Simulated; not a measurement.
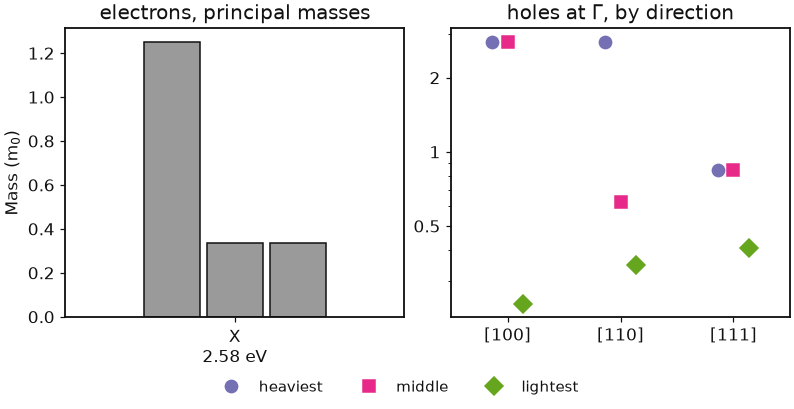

Effective masses at the band extrema of rocksalt BaS, space group Fm-3m, 2 atoms in the primitive cell, in a cell relaxed beforehand (cubic a = 6.425 Å), in units of the free-electron mass, from finite differences of the levels. Left, the three principal masses of each conduction valley, with its energy above the valence top; right, the masses of the bands that meet at the valence top.

Computed with an electronic-structure code: r2SCAN, built-in PAW set, no spin polarisation, no spin-orbit coupling, 8×8×8 k mesh, 500 eV cutoff, fixed occupations.

Q: What are the masses of the lowest valley?

A: It lies at X, 2.58 eV above the valence top, with one mass of 1.25 and two of 0.335. Its 3 equivalent valleys give a density-of-states mass N^(2/3) (m1 m2 m3)^(1/3) = 1.08, and averaged over them a conductivity mass 3/(1/m1 + 1/m2 + 1/m3) = 0.443.

Q: How do the hole masses depend on direction?

A: Along [100] 2.8, 2.8 and 0.242; along [110] 2.8, 0.623 and 0.347; along [111] 0.841, 0.841 and 0.405.

Not shown: another valence maximum at X, 0.115 eV under the top.

Spin-orbit coupling is left out, which matters for Ba. The PAW data sets were made with another functional. LDA, GGA and most meta-GGA functionals understate gaps. Without spin-orbit coupling the bands that meet at the top aren't the heavy and light holes of experiment. An understated gap makes light masses too light.

Run time: the run behind this (2 atoms in its input) took 2.7 s on one thread of AMD EPYC 9R45 (Zen 5), with a peak memory of 0.51 GiB. Launch command: `dft run input.yaml --threads 1 --pin off --max-ram 3072MiB --backend cpu --events-out ev --progress --plain --runs-dir out`. The host was shared, so the time is rough. The program was a development build.
